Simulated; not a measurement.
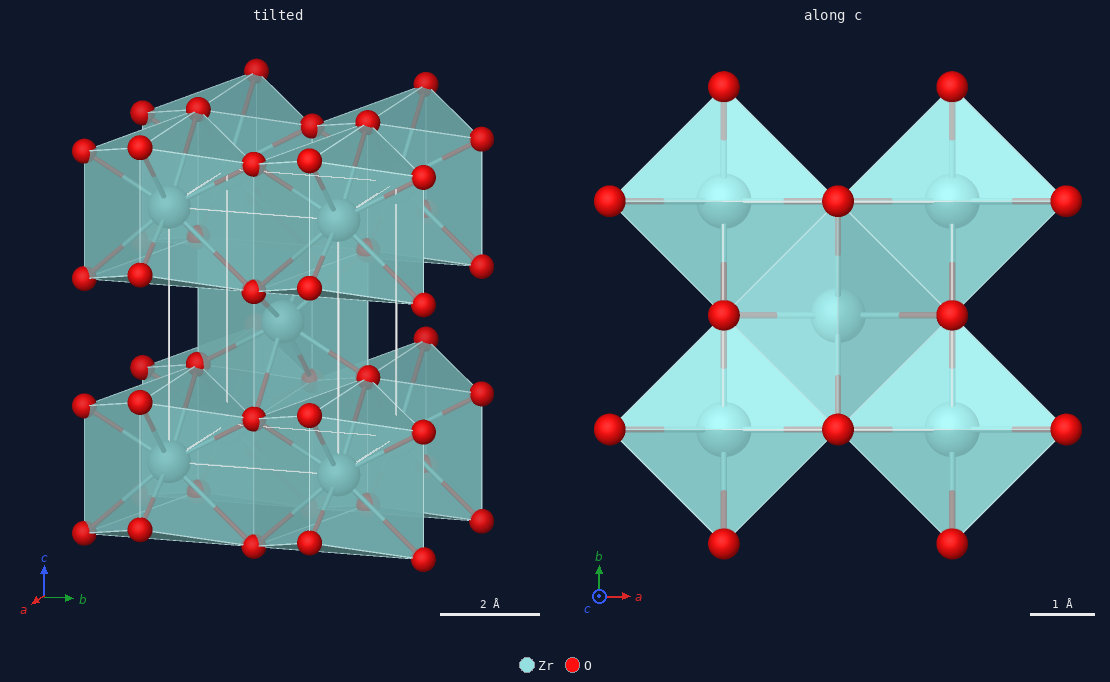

Polyhedral representation of a periodic structure, projected slightly off an axis and along the c axis. Atoms at the boundary of the conventional unit cell (the box) are drawn once for each face, edge or corner they touch. Some neighbours outside the box are added.

ZrO₂, space group P4_2/nmc (No. 137), a = 3.621 Å, b = 3.621 Å, c = 5.283 Å, α = 90.00°, β = 90.00°, γ = 90.00°. The model was built from a structure as deposited in the Crystallography Open Database. Earlier steps of the study, as a rule a relaxation of our own, may have changed the cell and positions, so they can lie some per cent off the listed ones. It was run through an electronic-structure code as a DFT input.

This one geometry was computed with an electronic-structure code (DFT, plane waves, PAW) at five levels of theory: PBE with spin-orbit coupling, HSE06, PBEsol, LDA and r2SCAN.

Which level gives the highest pressure at this volume, and what does that say about its equilibrium volume?

Highest: PBE with spin-orbit coupling (0.0 GPa), which points to the largest equilibrium volume. Lowest, with the smallest volume: LDA (-12.1 GPa). Levels within 0.5 GPa of each other can't be told apart.

How does the band gap change with the level of theory?

LDA: a gap of 3.94 eV on the k-mesh; PBEsol: a gap of 3.97 eV on the k-mesh; PBE with spin-orbit coupling: a gap of 4.04 eV on the k-mesh; r2SCAN: a gap of 4.57 eV on the k-mesh; HSE06: a gap of 5.68 eV on the k-mesh.

Collect the results in a table.

| level | cutoff (eV) | k-mesh of the run's cell | gap (eV) | pressure (GPa) |
| --- | --- | --- | --- | --- |
| PBE with spin-orbit coupling | 420 | 8×8×6 | 4.04 | 0.0 |
| HSE06 | 420 | 6×6×4 | 5.68 | -6.4 |
| PBEsol | 420 | 8×8×6 | 3.97 | -6.8 |
| LDA | 420 | 8×8×6 | 3.94 | -12.1 |
| r2SCAN | 500 | 8×8×6 | 4.57 | -3.9 |

Gaps are taken on the k-mesh or band path of each run.

Wall times with 6 atoms in the input: LDA single point, 2.1 s; PBEsol single point, 2.1 s; r2SCAN single point, 5.3 s; PBE single point with spin-orbit coupling, 19 s; HSE06 single point, 31 s. They ran on 4 threads of Arm Neoverse V2. Launch command: `dft run input.yaml --threads 4 --pin off --max-ram 7168MiB --backend cpu --events-out ev --progress --plain --runs-dir out`. This isn't a like-for-like benchmark. The hosts were shared with other jobs. The program was a development build.
